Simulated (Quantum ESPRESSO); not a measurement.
## NiSb: 7 runs along one coordinate

System: NiSb (P6₃/mmc, 4 atoms in the cell).
Method: Kohn-Sham DFT of a periodic cell, PBE, GBRV 1.5 PBE, spin-polarised (Quantum ESPRESSO 7.5).

The 7 runs differ only in the geometry, by an even scaling of the cell at fixed fractional positions. The structure derives from an entry of the Crystallography Open Database.

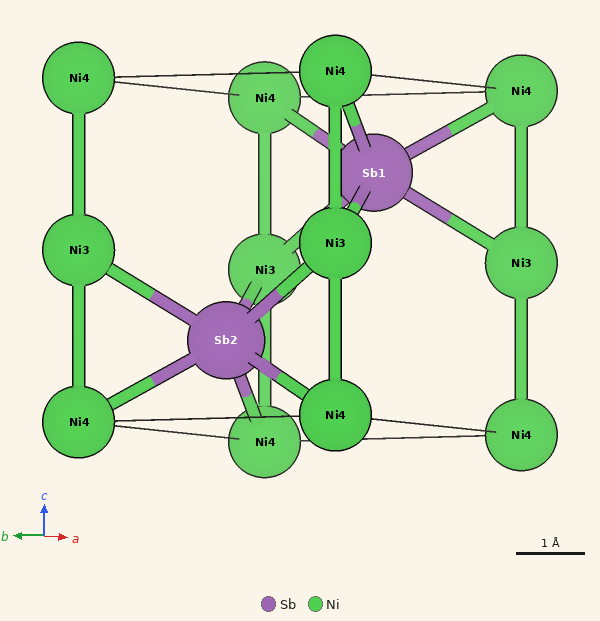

Figure 1. The structure of run 4 (ball-and-stick view of the cell of the calculation, seen at an oblique angle; atoms are numbered from 1 in the order of the input).

## Input of run 4
```
&CONTROL
  calculation = 'scf'
  prefix = 'pwscf'
  outdir = './tmp'
  pseudo_dir = './pseudo'
  tprnfor = .true.
  tstress = .true.
  disk_io = 'nowf'
/
&SYSTEM
  ibrav = 0
  nat = 4
  ntyp = 2
  ecutwfc = 45
  ecutrho = 360
  nbnd = 47
  occupations = 'smearing'
  smearing = 'fd'
  degauss = 0.00367493
  nspin = 2
  starting_magnetization(1) = 0
  starting_magnetization(2) = 0.0556
/
&ELECTRONS
  conv_thr = 8d-10
  electron_maxstep = 120
  mixing_beta = 0.3
/
ATOMIC_SPECIES
Sb   121.7600 sb_pbe_v1.4.uspp.F.UPF
Ni    58.6934 ni_pbe_v1.4.uspp.F.UPF
CELL_PARAMETERS angstrom
   3.9280000000    0.0000000000    0.0000000000
  -1.9640000000    3.4017477861    0.0000000000
   0.0000000000    0.0000000000    5.1200000000
ATOMIC_POSITIONS crystal
Sb     0.6666666667    0.3333333333    0.7500000000
Sb     0.3333333333    0.6666666667    0.2500000000
Ni     0.0000000000    0.0000000000    0.5000000000
Ni     0.0000000000    0.0000000000    0.0000000000
K_POINTS automatic
4 4 3 0 0 0
```

Command:
```bash
OMP_NUM_THREADS=1 pw.x -in pw.in > pw.out
```

Run 5 differs from it as follows:
```diff
-   3.9280000000    0.0000000000    0.0000000000
-  -1.9640000000    3.4017477861    0.0000000000
-   0.0000000000    0.0000000000    5.1200000000
+   3.9540140032    0.0000000000    0.0000000000
+  -1.9770070016    3.4242765737    0.0000000000
+   0.0000000000    0.0000000000    5.1539082729
```

## Results, with one run withheld

```tsv
run	volume per atom (Å³)	free energy per atom, from the lowest run given (meV)	pressure (GPa)
1	16.077	62.35	13.36
2	16.419	36.98	9.78
3	16.761	18.87	6.59
4	17.103	7.14	3.81
5	17.446	?	?
6	17.788	0.00	−0.86
7	18.130	3.31	−2.80
```

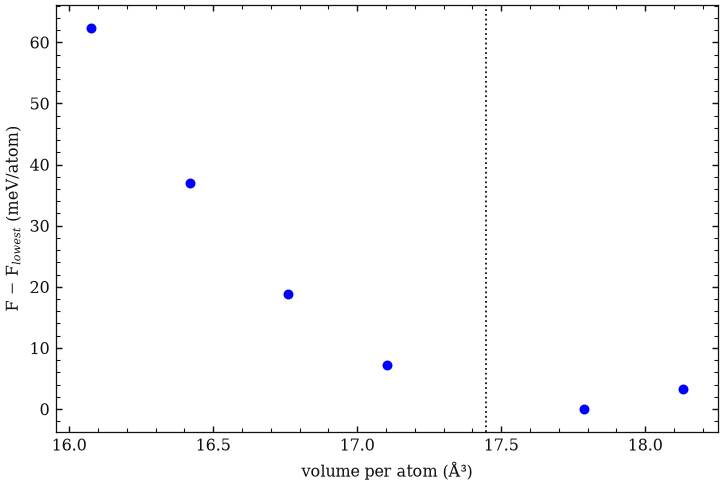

Figure 2. Free energy per atom of the runs given; the dotted line marks run 5.

Estimate the energy of run 5 from the others.

A cubic polynomial in V^(−2/3) (the Birch–Murnaghan form), fitted to the 6 runs given, misses them by at most 0.01 meV per atom. With x = V^(−2/3) − 0.15113 Å⁻², it reads F = 9.4288 + 5016 x + 6.6755e+05 x² + 3.21e+06 x³ (meV per atom). At run 5 it gives 1.07 meV per atom, and the run itself gives 1.11. The slope of the fit gives a pressure −dF/dV of 1.62 GPa there, and the run prints 1.35 GPa. The two needn't agree exactly: the fit is approximate, and the printed stress carries an error of its own. The fit has its minimum at 17.695 Å³ per atom, where V d²F/dV² gives 110 GPa. Cell shape and fractional positions are held, so this is the stiffness under even scaling; the relaxed bulk modulus wasn't computed.

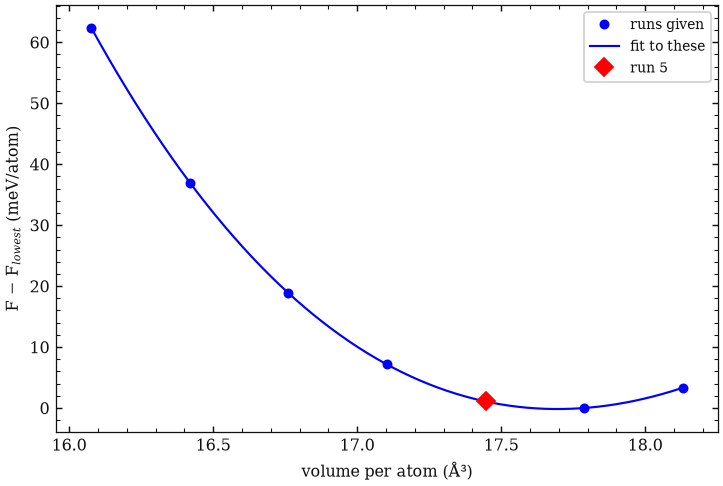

Figure 3. The fit and the withheld run.

## Some lines of the output (run 5)
```
[...]
     total energy              =   -1056.53179045 Ry
     total energy              =   -1056.53504584 Ry
     total energy              =   -1056.53590860 Ry
     total energy              =   -1056.53594838 Ry
     total energy              =   -1056.53600156 Ry
     total energy              =   -1056.53599825 Ry
     total energy              =   -1056.53600049 Ry
     total energy              =   -1056.53600052 Ry
     total energy              =   -1056.53600053 Ry
     the Fermi energy is    15.0250 ev
!    total energy              =   -1056.53600053 Ry
     The total energy is F=E-TS. E is the sum of the following terms:
     Computing stress (Cartesian axis) and pressure
          total   stress  (Ry/bohr**3)                   (kbar)     P=       13.50
```

Notes: Points of doubt noted for this run: coarse mesh.

Cost: 7 timed runs behind this (PBE single point; inputs of 4 atoms) took 55 to 70 s of wall time each (median 58 s), on one thread of Arm Neoverse V2. The hosts were shared with other jobs.
